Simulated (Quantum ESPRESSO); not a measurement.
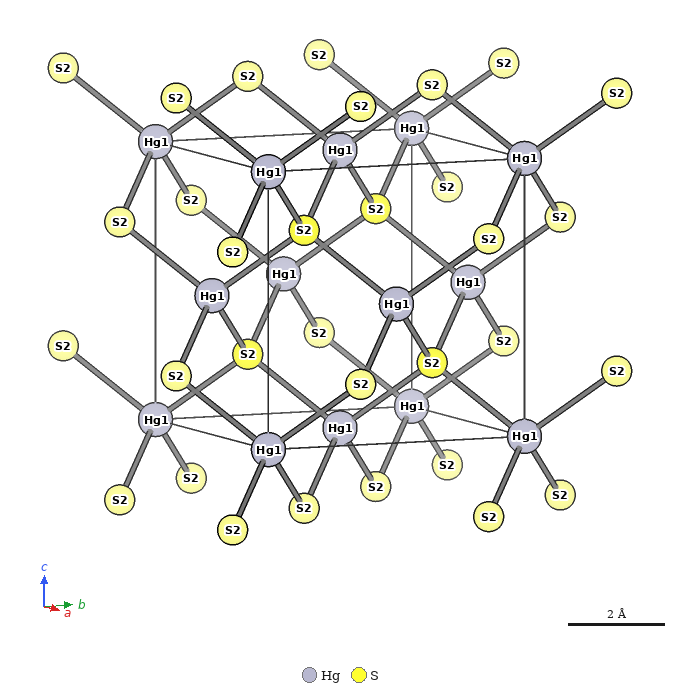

**Figure 1.** The input geometry (ball-and-stick view of the cell 4 times as large as that of the calculation, set on its symmetry axes, seen slightly off an axis; neighbours outside the cell are drawn fainter; atoms are numbered from 1 in the order of the input).

## Run report: HgS, band-structure run (part 1 of 2)

System: HgS (F-43m, 2 atoms in the cell).
Method: Kohn-Sham DFT of a periodic cell, PBE, PseudoDojo 0.4.1 SR PBE standard, no spin polarisation (Quantum ESPRESSO 7.5).

The structure derives from an entry of the Crystallography Open Database.

### Output
```
This program is part of the open-source Quantum ESPRESSO suite
     for quantum simulation of materials; please cite
         "P. Giannozzi et al., J. Phys.:Condens. Matter 21 395502 (2009);
         "P. Giannozzi et al., J. Phys.:Condens. Matter 29 465901 (2017);
         "P. Giannozzi et al., J. Chem. Phys. 152 154105 (2020);
          URL
     in publications or presentations arising from this work. More details at

     Message from routine setup:
     using ibrav=0 with symmetry is DISCOURAGED, use correct ibrav instead

     G-vector sticks info
     --------------------
     sticks:   dense  smooth     PW     G-vecs:    dense   smooth      PW
     Sum        1111    1111    313                24357    24357    3839

     Using Slab Decomposition

     bravais-lattice index     =            0
     lattice parameter (alat)  =       7.8193  a.u.
     unit-cell volume          =     338.0514 (a.u.)^3
     number of atoms/cell      =            2
     number of atomic types    =            2
     number of electrons       =        26.00
     number of Kohn-Sham states=           20
     kinetic-energy cutoff     =      66.0000  Ry
     charge density cutoff     =     264.0000  Ry
     scf convergence threshold =      4.0E-10
     mixing beta               =       0.5000
     number of iterations used =            8  plain     mixing
     Exchange-correlation= PBE
                           (   1   4   3   4   0   0   0)

     celldm(1)=   7.819265  celldm(2)=   0.000000  celldm(3)=   0.000000
     celldm(4)=   0.000000  celldm(5)=   0.000000  celldm(6)=   0.000000

     crystal axes: (cart. coord. in units of alat)
               a(1) = (   0.000000   0.707107   0.707107 )
               a(2) = (   0.707107   0.000000   0.707107 )
               a(3) = (   0.707107   0.707107   0.000000 )

     reciprocal axes: (cart. coord. in units 2 pi/alat)
               b(1) = ( -0.707107  0.707107  0.707107 )
               b(2) = (  0.707107 -0.707107  0.707107 )
               b(3) = (  0.707107  0.707107 -0.707107 )

     PseudoPot. # 1 for Hg read from file:
     Hg.upf
     Pseudo is Norm-conserving + core correction, Zval = 20.0
     Generated using ONCVPSP code by D. R. Hamann
     Using radial grid of 1262 points,  7 beta functions with:
                l(1) =   0
                l(2) =   0
                l(3) =   1
                l(4) =   1
                l(5) =   2
                l(6) =   2
                l(7) =   3

     PseudoPot. # 2 for S  read from file:
     S.upf
     Pseudo is Norm-conserving + core correction, Zval =  6.0
     Generated using ONCVPSP code by D. R. Hamann
     Using radial grid of 1146 points,  6 beta functions with:
                l(1) =   0
                l(2) =   0
                l(3) =   1
                l(4) =   1
                l(5) =   2
                l(6) =   2

     atomic species   valence    mass     pseudopotential
     Hg               20.00   200.59200     Hg( 1.00)
     S                 6.00    32.06000     S ( 1.00)

     24 Sym. Ops. (no inversion) found

   Cartesian axes

     site n.     atom                  positions (alat units)
         1        Hg     tau(   1) = (   0.0000000   0.0000000   0.0000000  )
         2        S      tau(   2) = (   1.0606602   1.0606602   1.0606602  )

     number of k points=    29  Fermi-Dirac smearing, width (Ry)=  0.0037
                       cart. coord. in units 2pi/alat
        k(    1) = (   0.0000000   0.0000000   0.0000000), wk =   0.0039062
        k(    2) = (   0.0883883   0.0883883  -0.0883883), wk =   0.0312500
        k(    3) = (   0.1767767   0.1767767  -0.1767767), wk =   0.0312500
        k(    4) = (   0.2651650   0.2651650  -0.2651650), wk =   0.0312500
        k(    5) = (  -0.3535534  -0.3535534   0.3535534), wk =   0.0156250
        k(    6) = (   0.1767767   0.0000000   0.0000000), wk =   0.0234375
        k(    7) = (   0.2651650   0.0883883  -0.0883883), wk =   0.0937500
        k(    8) = (   0.3535534   0.1767767  -0.1767767), wk =   0.0937500
        k(    9) = (  -0.2651650  -0.4419417   0.4419417), wk =   0.0937500
        k(   10) = (  -0.1767767  -0.3535534   0.3535534), wk =   0.0937500
        k(   11) = (  -0.0883883  -0.2651650   0.2651650), wk =   0.0937500
        k(   12) = (   0.0000000  -0.1767767   0.1767767), wk =   0.0468750
        k(   13) = (   0.3535534   0.0000000   0.0000000), wk =   0.0234375
        k(   14) = (   0.4419417   0.0883883  -0.0883883), wk =   0.0937500
        k(   15) = (  -0.1767767  -0.5303301   0.5303301), wk =   0.0937500
        k(   16) = (  -0.0883883  -0.4419417   0.4419417), wk =   0.0937500
        k(   17) = (   0.0000000  -0.3535534   0.3535534), wk =   0.0468750
        k(   18) = (   0.5303301  -0.0000000   0.0000000), wk =   0.0234375
        k(   19) = (  -0.0883883  -0.6187184   0.6187184), wk =   0.0937500
        k(   20) = (   0.0000000  -0.5303301   0.5303301), wk =   0.0468750
        k(   21) = (  -0.7071068   0.0000000   0.0000000), wk =   0.0117188
        k(   22) = (   0.3535534   0.1767767   0.0000000), wk =   0.0937500
        k(   23) = (  -0.2651650  -0.4419417   0.6187184), wk =   0.1875000
        k(   24) = (  -0.1767767  -0.3535534   0.5303301), wk =   0.0937500
        k(   25) = (  -0.1767767  -0.5303301   0.7071068), wk =   0.0937500
        k(   26) = (  -0.0883883  -0.4419417   0.6187184), wk =   0.1875000
        k(   27) = (   0.0000000  -0.3535534   0.5303301), wk =   0.0937500
        k(   28) = (  -0.7071068   0.1767767  -0.0000000), wk =   0.0468750
        k(   29) = (  -0.7071068   0.3535534   0.0000000), wk =   0.0234375

     Dense  grid:    24357 G-vectors     FFT dimensions: (  45,  45,  45)

     Initial potential from superposition of free atoms

     starting charge      25.9999, renormalised to      26.0000
     Starting wfcs are   14 randomized atomic wfcs +    6 random wfcs

     Self-consistent Calculation

     iteration #  1     ecut=    66.00 Ry     beta= 0.50
     Davidson diagonalization with overlap
     ethr =  1.00E-02,  avg # of iterations =  5.8

     Threshold (ethr) on eigenvalues was too large:
     Diagonalizing with lowered threshold

     Davidson diagonalization with overlap
     ethr =  4.07E-04,  avg # of iterations =  2.3

     total energy              =    -355.29904225 Ry
     estimated scf accuracy    <       0.10569331 Ry

     iteration #  2     ecut=    66.00 Ry     beta= 0.50
     Davidson diagonalization with overlap
     ethr =  4.07E-04,  avg # of iterations =  2.0

     total energy              =    -355.32931576 Ry
     estimated scf accuracy    <       0.01489121 Ry

     iteration #  3     ecut=    66.00 Ry     beta= 0.50
     Davidson diagonalization with overlap
     ethr =  5.73E-05,  avg # of iterations =  2.7

     total energy              =    -355.33189004 Ry
     estimated scf accuracy    <       0.00091340 Ry

     iteration #  4     ecut=    66.00 Ry     beta= 0.50
     Davidson diagonalization with overlap
     ethr =  3.51E-06,  avg # of iterations =  4.8

     total energy              =    -355.33195200 Ry
     estimated scf accuracy    <       0.00002710 Ry

     iteration #  5     ecut=    66.00 Ry     beta= 0.50
     Davidson diagonalization with overlap
     ethr =  1.04E-07,  avg # of iterations =  2.1

     total energy              =    -355.33195571 Ry
     estimated scf accuracy    <       0.00000155 Ry

     iteration #  6     ecut=    66.00 Ry     beta= 0.50
     Davidson diagonalization with overlap
     ethr =  5.97E-09,  avg # of iterations =  2.0

     total energy              =    -355.33195593 Ry
     estimated scf accuracy    <       0.00000003 Ry

     iteration #  7     ecut=    66.00 Ry     beta= 0.50
     Davidson diagonalization with overlap
     ethr =  1.15E-10,  avg # of iterations =  2.2

     total energy              =    -355.33195594 Ry
     estimated scf accuracy    <          3.2E-09 Ry

     iteration #  8     ecut=    66.00 Ry     beta= 0.50
     Davidson diagonalization with overlap
     ethr =  1.22E-11,  avg # of iterations =  2.0

     End of self-consistent calculation

          k = 0.0000 0.0000 0.0000 (  3119 PWs)   bands (ev):

  -106.0866 -54.4283 -54.4283 -54.4283  -4.9432   1.2480   1.2480   1.2480
     2.1619   2.1619   7.8887   8.3402   8.3402   8.3402  14.3438  14.3438
    14.3438  18.3063  19.7955  19.7955

          k = 0.0884 0.0884-0.0884 (  3062 PWs)   bands (ev):

  -106.0866 -54.4284 -54.4283 -54.4283  -4.8669   1.2744   1.2851   1.2851
     2.1592   2.1592   6.8423   8.1885   8.1885   9.1345  13.9564  14.5495
    14.5495  19.2059  19.2059  19.2169

          k = 0.1768 0.1768-0.1768 (  3053 PWs)   bands (ev):

  -106.0866 -54.4287 -54.4284 -54.4284  -4.6777   1.3673   1.3673   1.4246
     2.1682   2.1682   5.3958   7.8386   7.8386   9.7462  13.9286  14.9236
    14.9236  18.8982  18.8982  19.0169

          k = 0.2652 0.2652-0.2652 (  3052 PWs)   bands (ev):

  -106.0866 -54.4290 -54.4284 -54.4284  -4.4815   1.4330   1.4330   1.8529
     2.2063   2.2063   3.9328   7.5013   7.5013   9.9280  14.7070  15.0808
    15.0808  18.5622  19.5039  19.5039

          k =-0.3536-0.3536 0.3536 (  3040 PWs)   bands (ev):

  -106.0866 -54.4292 -54.4284 -54.4284  -4.3983   1.4540   1.4540   2.2328
     2.2328   2.5682   2.8233   7.3629   7.3629   9.9425  15.0859  15.0859
    15.2674  18.4980  20.2344  20.2344

          k = 0.1768 0.0000 0.0000 (  3047 PWs)   bands (ev):

  -106.0866 -54.4284 -54.4283 -54.4283  -4.8414   1.2387   1.3205   1.3205
     2.1298   2.1848   6.8020   7.9493   7.9493   9.5121  13.5102  14.7961
    14.7961  18.2432  19.7429  19.7665

          k = 0.2652 0.0884-0.0884 (  3055 PWs)   bands (ev):

  -106.0866 -54.4286 -54.4284 -54.4284  -4.6895   1.2886   1.4093   1.4255
     2.1160   2.2071   5.7730   7.5553   7.5962  10.1789  13.2394  15.0493
    15.2618  17.8017  19.5384  20.3780

          k = 0.3536 0.1768-0.1768 (  3057 PWs)   bands (ev):

  -106.0866 -54.4289 -54.4284 -54.4284  -4.4946   1.4057   1.4868   1.6815
     2.1711   2.2352   4.4110   7.1606   7.2335  10.5231  13.8128  15.0121
    15.4909  18.3948  19.8372  19.9312

          k =-0.2652-0.4419 0.4419 (  3062 PWs)   bands (ev):

  -106.0866 -54.4291 -54.4285 -54.4285  -4.3729   1.4607   1.5125   2.0952
     2.2384   2.4574   3.1838   6.8036   7.1562  10.5756  14.3282  15.3856
    15.4201  18.9444  20.0931  20.2543

          k =-0.1768-0.3536 0.3536 (  3050 PWs)   bands (ev):

  -106.0866 -54.4291 -54.4285 -54.4284  -4.4006   1.4677   1.4885   2.0379
     2.1876   2.3017   3.5592   6.6987   7.3715  10.5585  14.5054  15.0668
    15.2914  19.2858  19.3779  20.3970

          k =-0.0884-0.2652 0.2652 (  3050 PWs)   bands (ev):

  -106.0866 -54.4288 -54.4285 -54.4284  -4.5601   1.4176   1.4267   1.5633
     2.1354   2.2285   4.8585   6.9341   7.7630  10.3933  14.0252  14.7716
    15.0937  18.4126  19.5914  20.0787

          k = 0.0000-0.1768 0.1768 (  3060 PWs)   bands (ev):

  -106.0866 -54.4286 -54.4284 -54.4283  -4.7527   1.3138   1.3286   1.3752
     2.1325   2.1876   6.0855   7.5249   8.1081   9.8120  13.6785  14.7359
    14.8544  18.4506  19.1398  20.2540

          k = 0.3536 0.0000 0.0000 (  3066 PWs)   bands (ev):

  -106.0866 -54.4287 -54.4285 -54.4285  -4.5886   1.2636   1.5182   1.5182
     2.0862   2.2408   5.5388   7.1057   7.1057  10.7860  12.4290  15.9347
    15.9347  16.7964  19.6956  22.0885

          k = 0.4419 0.0884-0.0884 (  3058 PWs)   bands (ev):

  -106.0866 -54.4289 -54.4285 -54.4285  -4.4311   1.3585   1.6225   1.6594
     2.1610   2.2671   4.6502   6.5969   6.7479  11.2338  12.5060  15.6799
    16.4108  17.6113  19.8525  22.1166

          k =-0.1768-0.5303 0.5303 (  3062 PWs)   bands (ev):

  -106.0866 -54.4290 -54.4287 -54.4285  -4.3098   1.4710   1.6612   1.8835
     2.2581   2.4639   3.6161   6.0464   6.6749  11.3948  13.2464  15.6124
    16.3198  18.3600  20.2611  21.2577

          k =-0.0884-0.4419 0.4419 (  3073 PWs)   bands (ev):

  -106.0866 -54.4290 -54.4287 -54.4285  -4.2983   1.5026   1.6258   2.0857
     2.1942   2.5042   3.3915   5.7343   6.9326  11.4120  13.7494  15.5805
    15.9756  18.4858  19.4347  21.3472

          k = 0.0000-0.3536 0.3536 (  3054 PWs)   bands (ev):

  -106.0866 -54.4289 -54.4287 -54.4284  -4.4028   1.4921   1.5279   1.8387
     2.1376   2.2837   4.1964   5.9812   7.3800  11.1553  14.1763  14.5701
    15.5498  18.5616  20.1977  20.9860

          k = 0.5303-0.0000 0.0000 (  3058 PWs)   bands (ev):

  -106.0866 -54.4290 -54.4286 -54.4286  -4.3267   1.3478   1.7607   1.7607
     2.2333   2.2975   4.2782   6.3265   6.3265  11.4777  11.8806  16.5625
    17.4540  17.4540  19.6234  22.6308

          k =-0.0884-0.6187 0.6187 (  3065 PWs)   bands (ev):

  -106.0866 -54.4291 -54.4287 -54.4286  -4.2441   1.4232   1.8170   1.8458
     2.2952   2.5311   3.6371   5.8826   6.2033  11.6149  12.2121  16.4657
    17.5718  18.1731  20.1017  21.3507

          k = 0.0000-0.5303 0.5303 (  3080 PWs)   bands (ev):

  -106.0866 -54.4290 -54.4288 -54.4286  -4.2331   1.4981   1.7640   1.9610
     2.2403   2.8002   3.2341   5.4660   6.4534  11.6731  13.0527  16.4668
    16.8428  17.5064  19.9526  21.7078

          k =-0.7071 0.0000 0.0000 (  3026 PWs)   bands (ev):

  -106.0866 -54.4291 -54.4286 -54.4286  -4.2161   1.3807   1.8806   1.8806
     2.3213   2.5934   3.4800   6.0063   6.0063  11.5687  11.7751  16.8527
    18.5879  18.5879  19.5930  21.1490

          k = 0.3536 0.1768 0.0000 (  3056 PWs)   bands (ev):

  -106.0866 -54.4288 -54.4285 -54.4284  -4.5342   1.3658   1.4978   1.5692
     2.1215   2.2435   5.0233   6.6927   7.4090  10.8457  13.1542  14.9656
    15.8018  17.7914  19.8673  21.4412

          k =-0.2652-0.4419 0.6187 (  3058 PWs)   bands (ev):
```

Run time: the PBE band structure behind this (2 atoms in its input) needed 84 s of wall time on one thread of Arm Neoverse V1. The host was shared with other jobs.
